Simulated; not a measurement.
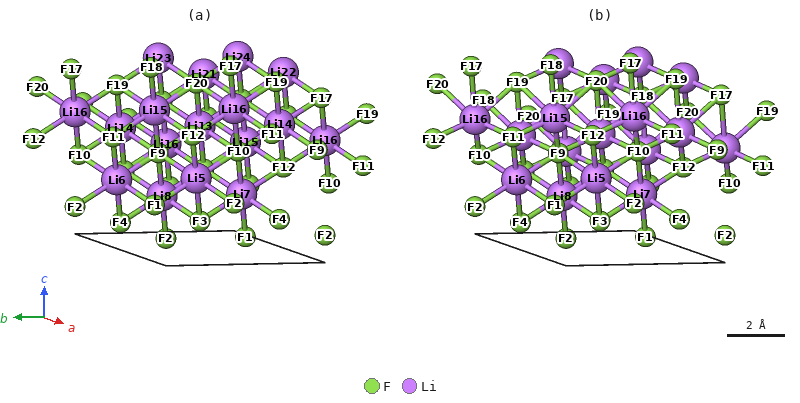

The structure of a slab of composition LiF (cut from the Fm-3m phase) before (left) and after (right) a constrained relaxation, at one scale.

Style: ball-and-stick. Shown: the cell of the calculation, outlined in the plane, without the vacuum (origin shifted), from a free direction.

Case: clean slab, lower planes held. The slab is the (1 1 1) face of LiF. 12 atoms are held fixed.

Method: DFT PBE+D3(BJ), scalar-relativistic, plane waves, PAW.

The input:
```yaml
crystal:
  lattice:
    - [5.6574268527, 0.0, 0.0]
    - [-2.8287134264, 4.8994753745, 0.0]
    - [0.0, 0.0, 21.7740871026]
  atoms:
    - { symbol: F, position: [0.1666666667, 0.3333333333, 0.3674092035] }
    - { symbol: F, position: [0.1666666667, 0.8333333333, 0.3674092035] }
    - { symbol: F, position: [0.6666666667, 0.3333333333, 0.3674092035] }
    - { symbol: F, position: [0.6666666667, 0.8333333333, 0.3674092035] }
    - { symbol: Li, position: [0.3333333333, 0.1666666667, 0.4204455221] }
    - { symbol: Li, position: [0.3333333333, 0.6666666667, 0.4204455221] }
    - { symbol: Li, position: [0.8333333333, 0.1666666667, 0.4204455221] }
    - { symbol: Li, position: [0.8333333333, 0.6666666667, 0.4204455221] }
    - { symbol: F, position: [0.5, 0.5, 0.4734818407] }
    - { symbol: F, position: [0.5, 0.0, 0.4734818407] }
    - { symbol: F, position: [0.0, 0.5, 0.4734818407] }
    - { symbol: F, position: [0.0, 0.0, 0.4734818407] }
    - { symbol: Li, position: [0.6666666667, 0.3333333333, 0.5265181593] }
    - { symbol: Li, position: [0.6666666667, 0.8333333333, 0.5265181593] }
    - { symbol: Li, position: [0.1666666667, 0.3333333333, 0.5265181593] }
    - { symbol: Li, position: [0.1666666667, 0.8333333333, 0.5265181593] }
    - { symbol: F, position: [0.8333333333, 0.6666666667, 0.5795544779] }
    - { symbol: F, position: [0.8333333333, 0.1666666667, 0.5795544779] }
    - { symbol: F, position: [0.3333333333, 0.6666666667, 0.5795544779] }
    - { symbol: F, position: [0.3333333333, 0.1666666667, 0.5795544779] }
    - { symbol: Li, position: [0.0, 0.5, 0.6325907965] }
    - { symbol: Li, position: [0.0, 0.0, 0.6325907965] }
    - { symbol: Li, position: [0.5, 0.5, 0.6325907965] }
    - { symbol: Li, position: [0.5, 0.0, 0.6325907965] }
basis:
  ecutwfc: 420
kpoints:
  mp_grid: { grid: [3, 3, 1] }
hamiltonian:
  xc: pbe
  dispersion: d3bj
scf:
  occupations: { method: gaussian, width: 0.05 }
output:
  forces: true
  eigenvalues: true
  write_density: true
  write_potential: true
  elf: true
  volumetric_format: npy
relax:
  adjacent_minimum: "off"
  f_tol: 0.03
  max_steps: 70
  constraints: [{ sites: [0, 1, 2, 3, 4, 5, 6, 7, 8, 9, 10, 11] }]
efield:
  axis: 3
  dipole_correction: true
  ramp_width: 0.04
```

Run as
```bash
dft run input.yaml --threads 2 --pin off --max-ram 6144MiB --backend cpu --events-out ev --progress --plain --runs-dir out
```

Describe what moved and what it gained.

The largest moves, 0.28 Å, are those of Li13, Li14, Li15 and Li16. Li13 goes along the normal (−c). Largest moves by element: Li 0.28 Å, F 0.10 Å. The cell doesn't change. Among the contacts that change: Li13–F17 2.000 → 2.242 Å, F17–Li21 2.000 → 1.841 Å, F10–Li13 2.000 → 1.853 Å. Bond angles that change, for instance: Li13–F20–Li22 180.0° → 164.3°, F9–Li15–F18 180.0° → 165.0°, Li13–F20–Li15 90.0° → 78.2°. After 4 geometry steps the energy has fallen by 1.268 eV per cell of the calculation. Largest force component left free by the constraints: 1.5 eV/Å at the start, 0.0068 eV/Å at the end. The run took 71 s on 2 threads of Intel(R) Xeon(R) Platinum 8488C (Sapphire Rapids), with other jobs on the host, peak memory 0.96 GiB.

Limits of the set-up: the k-point mesh may be coarse for a cell with partly filled bands.
